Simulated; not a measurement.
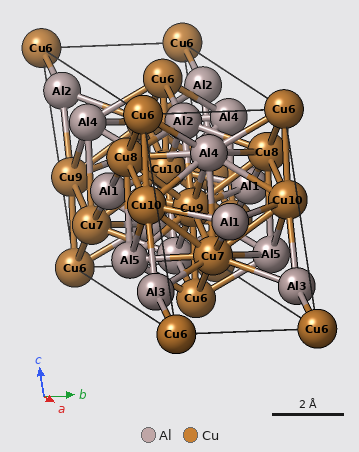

Crystalline AlCu (set up in C2/m), before the relaxation. Style: ball-and-stick. Shown: the conventional cell (2 times the calculation's cell), slightly off an axis. Lengths and directions refer to the drawn axes.

Case: relaxed functional: PBE.

Computed with an electronic-structure code, DFT PBE, scalar-relativistic, plane waves, PAW.

Input
```yaml
crystal:
  lattice:
    - [6.0326693261, -2.0525, 0.0]
    - [6.0326693261, 2.0525, 0.0]
    - [-3.9605040429, 0.0, 5.6660371475]
  atoms:
    - { symbol: Al, position: [0.5, 0.5, 0.5] }
    - { symbol: Al, position: [0.155, 0.155, 0.853] }
    - { symbol: Al, position: [0.845, 0.845, 0.147] }
    - { symbol: Al, position: [0.382, 0.382, 0.777] }
    - { symbol: Al, position: [0.618, 0.618, 0.223] }
    - { symbol: Cu, position: [0.0, 0.0, 0.0] }
    - { symbol: Cu, position: [0.256, 0.256, 0.272] }
    - { symbol: Cu, position: [0.744, 0.744, 0.728] }
    - { symbol: Cu, position: [0.109, 0.109, 0.446] }
    - { symbol: Cu, position: [0.891, 0.891, 0.554] }
basis:
  ecutwfc: 420
kpoints:
  mp_grid: { grid: [10, 10, 10] }
hamiltonian:
  xc: pbe
scf:
  occupations: { method: gaussian, width: 0.1 }
output:
  forces: true
  stress: true
  eigenvalues: true
relax:
  adjacent_minimum: "off"
  f_tol: 0.01
  max_steps: 60
  cell: { stress_tol: 0.05 }
```

Run as
```bash
dft run input.yaml --threads 2 --pin off --max-ram 5120MiB --backend cpu --events-out ev --progress --plain --runs-dir out
```

Q: What does the optimiser find from here?

A: The energy falls by 6.5 meV per atom in 4 accepted moves (5 points after the start). Largest force component: 0.59 eV/Å at the start, 0.0012 eV/Å at the end. The pressure goes from 0.67 to 0.01 GPa. The SCF was repeated once at an unchanged geometry on a basis and grid sized afresh for the cell, which shifted the energy by less than 0.05 meV per atom at most. The largest moves relative to the cell, 0.089 Å, are those of Al4 and Al5. Al5 goes roughly along [1 0 3]. Largest moves by element: Al 0.089 Å, Cu 0.023 Å. Cell: a 12.065 → 12.097 Å (+0.3 %), b 4.105 → 4.103 Å (0.0 %), c 6.913 → 6.919 Å (+0.1 %), β 125.0° → 124.8°. Volume +0.5 %. Some distances before and after: Al4–Al5 2.749 → 2.911 Å, Al4–Cu7 2.901 → 2.802 Å, Al4–Cu10 2.606 → 2.560 Å, Al4–Cu6 2.470 → 2.516 Å. The space group stays C2/m (No. 12). Cost: 7.4 min on 2 threads of Intel(R) Xeon(R) Platinum 8259CL CPU @ 2.50GHz (Skylake/Cascade Lake), on a shared host, peak memory 1.9 GiB.

Step by step:

| step | E − E(0), meV/atom | largest force component, eV/Å | pressure, GPa | volume, Å³/atom | note |
| --- | --- | --- | --- | --- | --- |
| 0 | 0.00 | 0.5892 | 0.67 | 14.031 |  |
| 1 | -5.20 | 0.2363 | 0.31 | 14.060 |  |
| 2 | -6.44 | 0.0219 | 0.06 | 14.094 |  |
| 3 | -6.44 | 0.0136 | -0.09 | 14.118 |  |
| 4 | -6.46 | 0.0012 | 0.01 | 14.103 |  |
| 5 | -6.50 | 0.0012 | 0.01 | 14.103 | same geometry, new basis |

The end point in the same view:

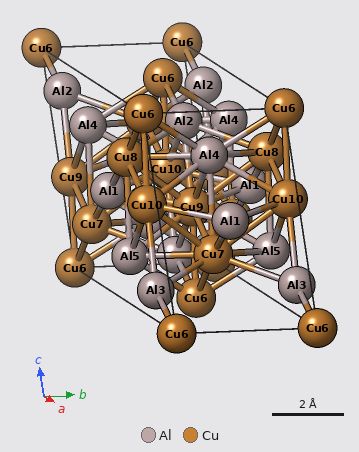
